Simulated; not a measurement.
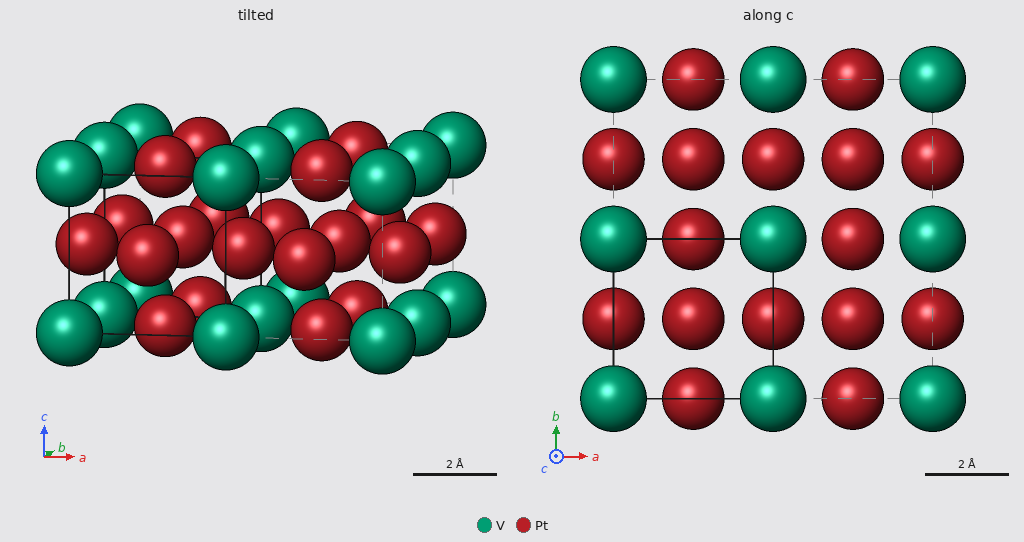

The figure gives a spheres-only picture of the atoms, viewed slightly off an axis and along the c axis. Solid lines give the conventional unit cell, repeated here 2×2×1 times.

VPt$_{3}$, space group Pm-3m (No. 221), a = 3.87 Å, b = 3.87 Å, c = 3.87 Å, α = 90.00°, β = 90.00°, γ = 90.00°.

All computed values are from DFT PBE, spin-orbit coupling, plane waves, PAW. Settings: plane waves up to 420 eV, k-grid 10×10×10, Gaussian smearing of 0.05 eV, spinor wavefunctions. The state is ferromagnetic, in a cell of 4 atoms.

> What is the band gap, if any?

No gap: in this calculation bands cross the Fermi level.

> State the hydrostatic pressure.

The computed pressure is 9.5 GPa (compressed: it would expand).

The cell started as a structure as deposited in the Crystallography Open Database. Earlier steps of the study, as a rule a relaxation of our own, may have changed the cell and positions, so they can lie some per cent off the listed ones. The program was used for an electronic-structure calculation on it.

At this level of theory the run's own cell isn't at rest (compressed, at 10 GPa), so its distances can differ from those at equilibrium, the more so the softer the solid, and its magnetic state may change on relaxation.

A run of the PBE single point with spin-orbit coupling behind this (4 atoms in its input) took 3 min (wall time) on 4 threads of AMD EPYC 7571, with a peak memory of 1.4 GiB. Launch command: `dft run input.yaml --threads 4 --pin off --max-ram 9216MiB --backend cpu --events-out ev --progress --plain --runs-dir out`. The host was shared, and the program was a development build.
